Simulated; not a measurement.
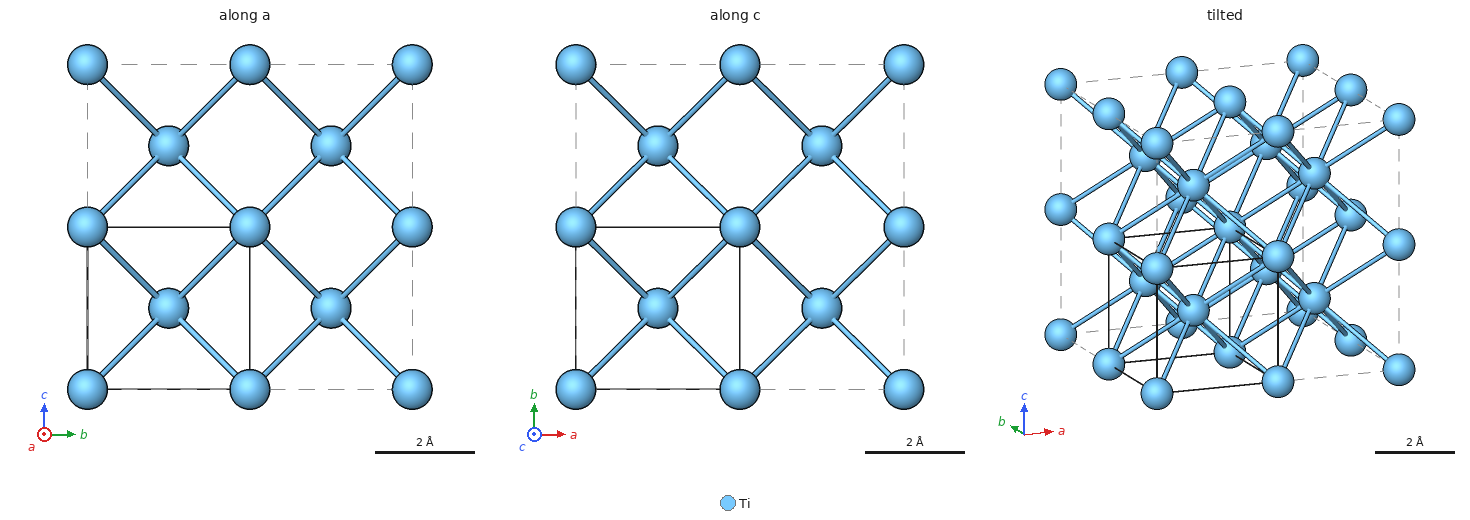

Structure drawing (ball-and-stick), viewed along the a axis, along the c axis and slightly off an axis. The drawn cell (a repeat of the simulation cell) (solid box) is repeated to 2×2×2 cells.

Write a short crystallographic description.

The element is titanium. Strictly the space group is I4/mmm (No. 139, within 0.01 Å). It is a distorted form of a body-centred cubic structure, space group Im-3m (No. 229) within 0.25 Å: body-centred cubic (W type). The cell holds two atoms. The Ti atoms are each bonded to eight Ti in a cubic arrangement at about 2.9 Å. Some metal-metal contacts may not be counted. The bonds build a three-dimensional framework.

The initial geometry was a measured structure from the Crystallography Open Database. The cell was then strained or its atoms displaced on purpose. It went into a calculation with the program.

The PBE single point behind this took 4 s of wall time on one thread (processor not recorded). The program was a development build.
